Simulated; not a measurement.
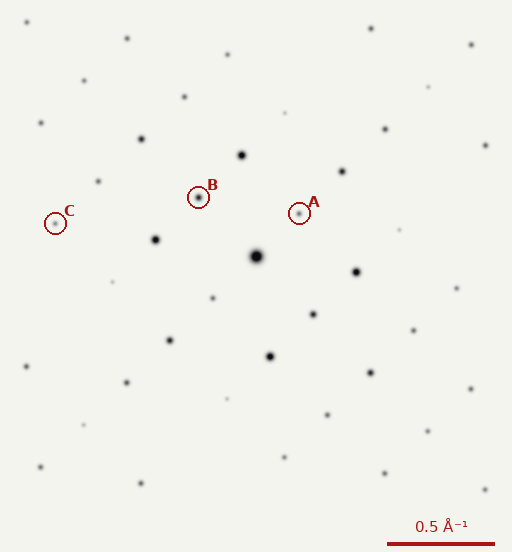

Computed electron diffraction pattern, 200 kV, single scattering only, B = 0.5 Å². The zone axis points towards the electron source and the pattern is seen from the source side.

The sample is NiB₂Mo₂, space group Immm (No. 71), a = 3.18 Å, b = 4.55 Å, c = 7.07 Å. Structure: the input geometry of an electronic-structure calculation (not necessarily at equilibrium).

Spot A is indexed 0 0 -2 and spot B -1 1 0.

Give hkl for C.

C = −2A + 2B = -2 2 4 (d = 1.049 Å).

Which zone axis is this?

The cross product of A and B is parallel to [110]; every spot obeys hu + kv + lw = 0.

What are the spacings of A and B and the angle between them?

d(A) = 3.535 Å, d(B) = 2.607 Å, and the angle is 90.0°.

Timing: the run behind this (5 atoms in its input) took 25 s (wall time) on 2 threads (processor not recorded). The program was a development build.
